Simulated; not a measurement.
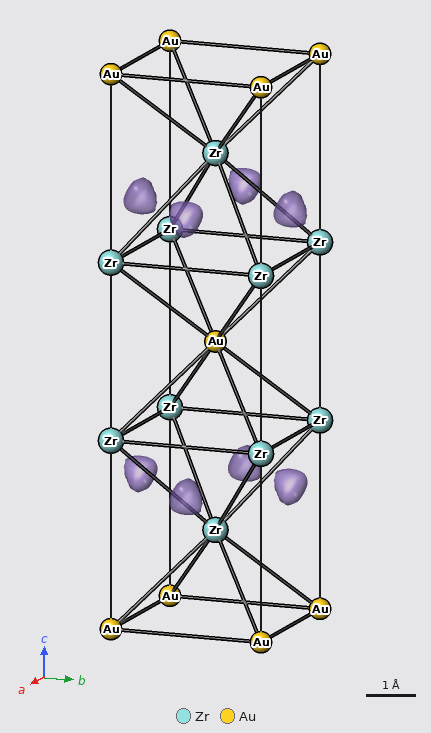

The picture shows: Zr2Au. Isosurface of the electron localisation function at 0.75 (purple), seen slightly off an axis. Only the valence region is drawn (cores and ρ < 0.01 e/Å³ removed). Sticks mark near contacts.

Space group I4/mmm; computed without spin polarisation.

Theory: DFT PBE, scalar-relativistic, plane waves, PAW.

In a PAW calculation such maps are meaningful between the atoms, not at the nuclei.

Input file:

```
crystal:
  lattice:
    - [-1.6542696482, 1.6542696482, 5.842436114]
    - [1.6542696482, -1.6542696482, 5.842436114]
    - [1.6542696482, 1.6542696482, -5.842436114]
  atoms:
    - { symbol: Zr, position: [0.3395919676, 0.3395919676, 0.0] }
    - { symbol: Zr, position: [0.6604080324, 0.6604080324, 0.0] }
    - { symbol: Au, position: [0.0, 0.0, 0.0] }
basis:
  ecutwfc: 420
kpoints:
  mp_grid: { grid: [18, 18, 18] }
  band_path:
    path:
      - [[0.0, 0.0, 0.0], [0.0, 0.0, 0.5], [0.25, 0.25, 0.25], [0.0, 0.5, 0.0], [0.0, 0.0, 0.0], [0.5, 0.5, -0.5], [0.27004309, 0.72995691, -0.27004309]]
      - [[-0.27004309, 0.27004309, 0.27004309], [0.0, 0.0, 0.0]]
      - [[0.0, 0.0, 0.5], [-0.04008618, 0.04008618, 0.5]]
      - [[0.5, 0.5, -0.04008618], [0.5, 0.5, -0.5]]
    npoints: 14
hamiltonian:
  xc: pbe
scf:
  occupations: { method: gaussian, width: 0.1 }
  n_extra_bands: 7
output:
  forces: true
  stress: true
  eigenvalues: true
  populations: true
  dos: { projected: true, de: 0.02, nscf_kmesh: { grid: [27, 27, 27] } }
  bader: true
  write_density: true
  write_potential: true
  elf: true
  volumetric_format: npy
```

Run with:

```sh
dft run input.yaml --threads 1 --pin off --max-ram 2560MiB --backend cpu --events-out ev --progress --plain --runs-dir out
```

Below, planes, directions and counts refer to the conventional cell (a = 3.31 Å, b = 3.31 Å, c = 11.68 Å, α = 90.00°, β = 90.00°, γ = 90.00°).

> Where are the electrons localised?

At this value the surface marks out four pockets between the atoms, centred on no nucleus (multi-centre or interstitial), counted in one cell of 6 atoms. Regions shared between cells count once.

Values along the shortest contacts:
Zr–Au (3.00 Å): the ELF is about 0.25 at the midpoint; no shared electron pair shows on this line. Zr–Zr (3.14 Å): the ELF is about 0.20 at the midpoint: no localised pair shows between them.

> Does the calculation give a band gap?

It has no gap at the Fermi level in this calculation.

Run time: the PBE single point behind this (3 atoms in its input) took 2.3 min on one thread (processor not recorded). The program was a development build.
